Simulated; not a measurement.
## What a change does: single-point calculation on GaAs

System: GaAs (4 atoms in the cell).
Method of run 1: DFT, r2SCAN, plane waves, PAW, no spin polarisation.

The structure derives from a Materials Project entry. Text and figures count atoms from 1; the logs count them from 0 in places.

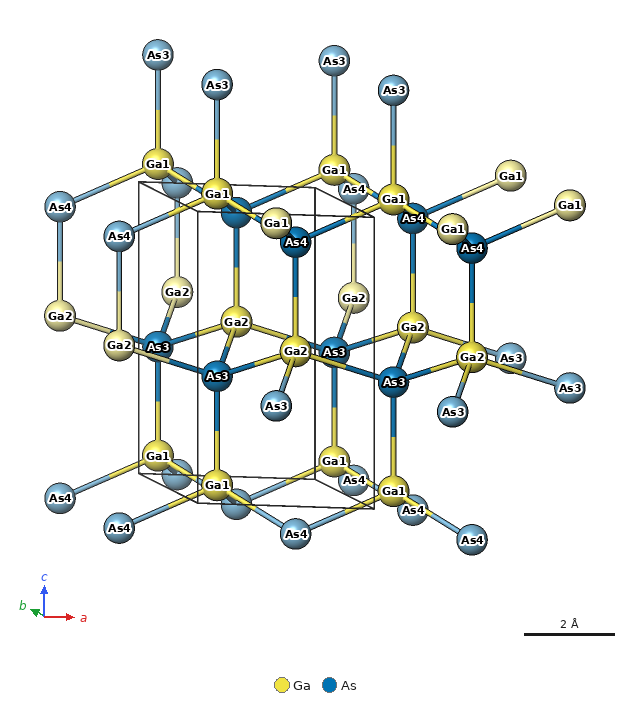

The input geometry (ball-and-stick view of the cell of the calculation, repeated 2 × 2 × 1, seen slightly off an axis; neighbours outside the cell are drawn fainter; atoms are numbered from 1 in the order of the input). Near neighbours in the crystal (not all of them lie inside the picture): Ga has 4 As at 2.45 to 2.46 Å; As has 4 Ga at 2.45 to 2.46 Å.

## Input, run 1
```yaml
crystal:
  lattice:
    - [3.9933668829, 0.0, 0.0]
    - [-1.9966834415, 3.4583571672, 0.0]
    - [0.0, 0.0, 6.5882243426]
  atoms:
    - { symbol: Ga, position: [0.3333333333, 0.6666666667, 1.0000921885] }
    - { symbol: Ga, position: [0.6666666667, 0.3333333333, 0.5000921885] }
    - { symbol: As, position: [0.3333333333, 0.6666666667, 0.3739078115] }
    - { symbol: As, position: [0.6666666667, 0.3333333333, 0.8739078115] }
basis:
  ecutwfc: "500 eV"
kpoints:
  mp_grid: { grid: [12, 12, 4] }
hamiltonian:
  xc: r2scan
scf:
  occupations: { method: gaussian, width: 0.02 }
output:
  forces: true
  eigenvalues: true
  stress: true
```

Launched with:
```bash
dft run input.yaml --threads 1 --pin off --max-ram 2560MiB --backend cpu --events-out ev --progress --plain --runs-dir out
```

Hardware: 1 thread of Intel Xeon @ 2.50GHz (Skylake/Cascade Lake), 32 GiB of memory available, shared host.

## Output, shortened to warnings, some set-up lines, iterations and results (run 1)
```
Basis set: ecut = 500 eV, 2311 PW (Γ), exchange–correlation on 120×120×200 points (64 copies of the dense FFT grid, shifted against one another)
Symmetry: 12 space group operations
k-points: 57 of 576 (time reversal used)
Initial density: superposition of atomic densities (neutral atoms: chi_scale 0, normalization atom), corrected by the library's trained network
[...]
SCF iter   1: F=—  HF=-17311.450350 eV  |F-HF|=—  |Δ(HF+E_count)|=         —  Δρ=8.06e-3  dr2=2.20e-2  dr2_τ=8.70e-3  ethr=1.77e-3  ⟨swp⟩=6.1  Hψ=7263  notcnv=0
SCF iter   2: F=—  HF=-17311.468951 eV  |F-HF|=—  |Δ(HF+E_count)|=   1.86e-2  Δρ=2.07e-3  dr2=2.21e-3  dr2_τ=7.73e-5  ethr=3.93e-5  ⟨swp⟩=3.0  Hψ=4483  notcnv=0  defer=85
SCF iter   3: F=—  HF=-17311.468706 eV  |F-HF|=—  |Δ(HF+E_count)|=   2.45e-4  Δρ=1.80e-3  dr2=1.23e-3  dr2_τ=7.09e-6  ethr=3.94e-6  ⟨swp⟩=2.0  Hψ=3121  notcnv=0  defer=28
SCF iter   4: F=—  HF=-17311.468963 eV  |F-HF|=—  |Δ(HF+E_count)|=   2.57e-4  Δρ=2.82e-4  dr2=5.39e-5  dr2_τ=1.23e-6  ethr=2.20e-6  ⟨swp⟩=3.0  Hψ=3572  notcnv=0  defer=28
SCF iter   5: F=—  HF=-17311.468937 eV  |F-HF|=—  |Δ(HF+E_count)|=   2.58e-5  Δρ=9.25e-5  dr2=5.29e-6  dr2_τ=1.68e-7  ethr=9.62e-8  ⟨swp⟩=2.0  Hψ=3449  notcnv=0  defer=28
SCF iter   6: F=—  HF=-17311.468943 eV  |F-HF|=—  |Δ(HF+E_count)|=   6.21e-6  Δρ=3.42e-5  dr2=1.34e-6  dr2_τ=1.30e-8  ethr=9.45e-9  ⟨swp⟩=2.0  Hψ=2876  notcnv=0  defer=28
SCF iter   7: F=—  HF=-17311.468944 eV  |F-HF|=—  |Δ(HF+E_count)|=   1.02e-6  Δρ=8.95e-6  dr2=1.15e-7  dr2_τ=4.73e-10  ethr=2.39e-9  ⟨swp⟩=2.0  Hψ=2309  notcnv=0  defer=28
SCF iter   8: F=-17311.468944 eV  HF=-17311.468944 eV  |F-HF|=1.27e-10  |Δ(HF+E_count)|=   1.80e-8  Δρ=8.59e-7  dr2=8.07e-10  dr2_τ=9.01e-12  ethr=1.79e-10  ⟨swp⟩=6.4  …
SCF 1 converged in 8 iterations: F = -17311.468944 eV  dr2 = 8.07e-10
SCF converged after 8 iterations
Free energy (F): -17311.468944 eV
Harris-Foulkes:  -17311.468944 eV  (|F-HF|=1.27e-10)
Internal energy: -17311.468944 eV  (E = F + TS)
E sigma→0 (E₀):  -17311.468944 eV
Fermi energy:    8.426605 eV
--- Per-component energies (eV) ---
  E_band       = -666.716110
  E_kinetic    = 436.885391
  E_local      = -7872.991046  (includes V_loc(G=0)·N_el)
  E_nonlocal   = -485.687949
  E_hartree    = 3969.618429
  E_xc         = -273.057721
  E_vxc        = -287.594786  (∫ρ·V_xc dr)
  E_paw        = -7704.186162  (= ΣΔE_a)
  E_vpaw       = -411.574630  (= ΣTr[D̂ρ^β])
  E_aug_tail   = -0.000083  (compensation charges beyond the density's cutoff)
  E_vtau       = 15.011699  (kinetic-family band-sum trace: ∫τ·v_τ [+ j·A + Jᵃ·Aᵃ] dr)
  E_ewald      = -5377.828849
  E_core_change = -4.220955  (= ΣΔE_core)
  E_smearing   = -0.000000  (= −TS)
  E_closure    = -0.000000  (closes the sum)
  Σ components = -17311.468944   (vs F -17311.468944, Δ=0.00e0)
--- Forces (eV/Å), atoms counted from 1 ---
  atom   1  Ga    -0.00000000     0.00000000     0.00071335
  atom   2  Ga     0.00000000    -0.00000000     0.00071335
  atom   3  As     0.00000000    -0.00000000    -0.00071675
  atom   4  As    -0.00000000     0.00000000    -0.00071675
  max |Σ_I F_I| component: 6.80e-6 eV/Å
--- Stress (GPa, compression-positive) ---
        0.016402      -0.000000       0.000000
        0.000000       0.016402       0.000000
        0.000000       0.000000      -0.028382
  P = ⅓ Tr σ = 0.0015 GPa (0.015 kbar)
```

The input of run 2 differs as follows (lines with − go, lines with + come):
```diff
-    - [3.9933668829, 0.0, 0.0]
-    - [-1.9966834415, 3.4583571672, 0.0]
-    - [0.0, 0.0, 6.5882243426]
+    - [3.9523044442, 0.0, 0.0]
+    - [-1.9761522221, 3.4227960522, 0.0]
+    - [0.0, 0.0, 6.5240571418]
-    - { symbol: Ga, position: [0.3333333333, 0.6666666667, 1.0000921885] }
-    - { symbol: Ga, position: [0.6666666667, 0.3333333333, 0.5000921885] }
-    - { symbol: As, position: [0.3333333333, 0.6666666667, 0.3739078115] }
-    - { symbol: As, position: [0.6666666667, 0.3333333333, 0.8739078115] }
+    - { symbol: Ga, position: [0.3333333333, 0.6666666667, 1.000213186] }
+    - { symbol: Ga, position: [0.6666666667, 0.3333333333, 0.500213186] }
+    - { symbol: As, position: [0.3333333333, 0.6666666667, 0.373786814] }
+    - { symbol: As, position: [0.6666666667, 0.3333333333, 0.873786814] }
-  ecutwfc: "500 eV"
+  ecutwfc: 500
+  mixing: { preconditioner: ldos }
```

How does run 2 compare with run 1?

With the same functional and potentials, run 2 lies 4.9 meV per atom higher (other lines of the input change too). The gap on the mesh goes from 0.96 to 1.17 eV. The pressure goes from 0.00 to 2.35 GPa. The volume per atom goes from 22.75 to 22.06 Å³. The SCF takes 7 iterations against 8. The plane waves at Γ go from 2311 to 2237.

## Output, shortened to warnings, some set-up lines, iterations and results (run 2)
```
Basis set: ecut = 500 eV, 2237 PW (Γ), exchange–correlation on 120×120×192 points (64 copies of the dense FFT grid, shifted against one another)
Symmetry: 12 space group operations
k-points: 57 of 576 (time reversal used)
Initial density: superposition of atomic densities (neutral atoms: chi_scale 0, normalization atom), corrected by the library's trained network
[...]
SCF iter   1: F=—  HF=-17311.427519 eV  |F-HF|=—  |Δ(HF+E_count)|=         —  Δρ=8.16e-3  dr2=2.22e-2  dr2_τ=9.82e-3  ethr=1.77e-3  ⟨swp⟩=6.1  Hψ=7318  notcnv=0
SCF iter   2: F=—  HF=-17311.488677 eV  |F-HF|=—  |Δ(HF+E_count)|=   6.12e-2  Δρ=7.47e-3  dr2=3.23e-2  dr2_τ=2.40e-4  ethr=3.97e-5  ⟨swp⟩=3.0  Hψ=4506  notcnv=0  defer=84
SCF iter   3: F=—  HF=-17311.449985 eV  |F-HF|=—  |Δ(HF+E_count)|=   3.87e-2  Δρ=1.02e-3  dr2=6.99e-4  dr2_τ=4.27e-6  ethr=3.97e-5  ⟨swp⟩=3.0  Hψ=3964  notcnv=0  defer=84
SCF iter   4: F=—  HF=-17311.449612 eV  |F-HF|=—  |Δ(HF+E_count)|=   3.73e-4  Δρ=3.31e-4  dr2=1.92e-4  dr2_τ=1.98e-6  ethr=1.25e-6  ⟨swp⟩=2.0  Hψ=3708  notcnv=0  defer=27
SCF iter   5: F=—  HF=-17311.449440 eV  |F-HF|=—  |Δ(HF+E_count)|=   1.72e-4  Δρ=5.16e-5  dr2=2.43e-6  dr2_τ=3.70e-8  ethr=3.43e-7  ⟨swp⟩=2.0  Hψ=3450  notcnv=0  defer=27
SCF iter   6: F=—  HF=-17311.449435 eV  |F-HF|=—  |Δ(HF+E_count)|=   5.28e-6  Δρ=1.07e-5  dr2=1.54e-7  dr2_τ=1.06e-9  ethr=4.35e-9  ⟨swp⟩=2.0  Hψ=3450  notcnv=0  defer=27
SCF iter   7: F=-17311.449435 eV  HF=-17311.449435 eV  |F-HF|=2.30e-9  |Δ(HF+E_count)|=   7.53e-8  Δρ=1.79e-6  dr2=1.44e-9  dr2_τ=5.61e-11  ethr=1.79e-10  ⟨swp⟩=7.1  Hψ=8169  …
SCF 1 converged in 7 iterations: F = -17311.449435 eV  dr2 = 1.44e-9
SCF converged after 7 iterations
Free energy (F): -17311.449435 eV
Harris-Foulkes:  -17311.449435 eV  (|F-HF|=2.30e-9)
Internal energy: -17311.449435 eV  (E = F + TS)
E sigma→0 (E₀):  -17311.449435 eV
Fermi energy:    8.958181 eV
--- Per-component energies (eV) ---
  E_band       = -646.666188
  E_kinetic    = 438.659006
  E_local      = -7784.118666  (includes V_loc(G=0)·N_el)
  E_nonlocal   = -485.823268
  E_hartree    = 3934.672337
  E_xc         = -274.041008
  E_vxc        = -288.958770  (∫ρ·V_xc dr)
  E_paw        = -7703.797720  (= ΣΔE_a)
  E_vpaw       = -410.816580  (= ΣTr[D̂ρ^β])
  E_aug_tail   = -0.000089  (compensation charges beyond the density's cutoff)
  E_vtau       = 15.048103  (kinetic-family band-sum trace: ∫τ·v_τ [+ j·A + Jᵃ·Aᵃ] dr)
  E_ewald      = -5432.779072
  E_core_change = -4.220955  (= ΣΔE_core)
  E_smearing   = -0.000000  (= −TS)
  E_closure    = -0.000000  (closes the sum)
  Σ components = -17311.449435   (vs F -17311.449435, Δ=0.00e0)
--- Forces (eV/Å), atoms counted from 1 ---
  atom   1  Ga     0.00000000     0.00000000     0.00079343
  atom   2  Ga     0.00000000    -0.00000000     0.00079343
  atom   3  As     0.00000000     0.00000000    -0.00079848
  atom   4  As    -0.00000000    -0.00000000    -0.00079848
  max |Σ_I F_I| component: 1.01e-5 eV/Å
--- Stress (GPa, compression-positive) ---
        2.370539       0.000000      -0.000000
        0.000000       2.370539      -0.000000
       -0.000000       0.000000       2.319544
  P = ⅓ Tr σ = 2.3535 GPa (23.535 kbar)
```

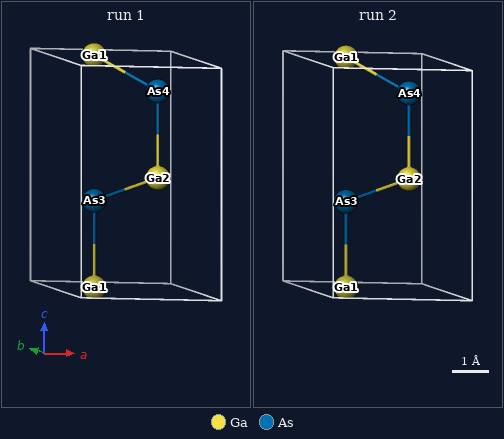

The two input geometries at one scale (ball-and-stick view of the cell of the calculation, seen slightly off an axis). No atom moves by more than 0.005 Å relative to the cell. Cell: a = b 3.993 → 3.952 Å (−1.0 %), c 6.588 → 6.524 Å (−1.0 %). Volume −3.0 %. Among the contacts that change: Ga1–As3 2.463 → 2.437 Å, Ga1–As4 2.451 → 2.426 Å.

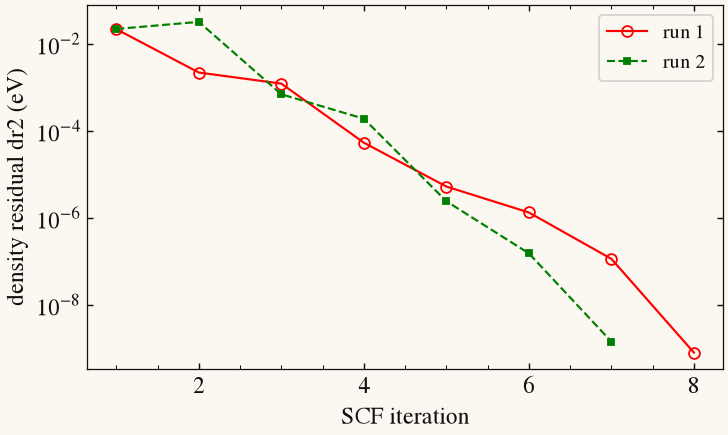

Convergence of the two runs: density residual dr2 against the SCF iteration. Run 1 takes 8 iterations in all, and run 2 takes 7.

## The two runs side by side

| quantity | run 1 | run 2 |
| --- | --- | --- |
| outcome | converged | converged |
| free energy per atom (eV) | −4327.8672 | −4327.8624 |
| gap on the mesh (eV) | 0.96 | 1.17 |
| pressure (GPa) | 0.00 | 2.35 |
| volume per atom (Å³) | 22.75 | 22.06 |
| largest force (eV/Å) | 0.001 | 0.001 |
| SCF iterations | 8 | 7 |
| irreducible k-points | 57 | 57 |
| plane waves at Γ | 2311 | 2237 |
| wall time (shared host) | 33 s | 27 s |
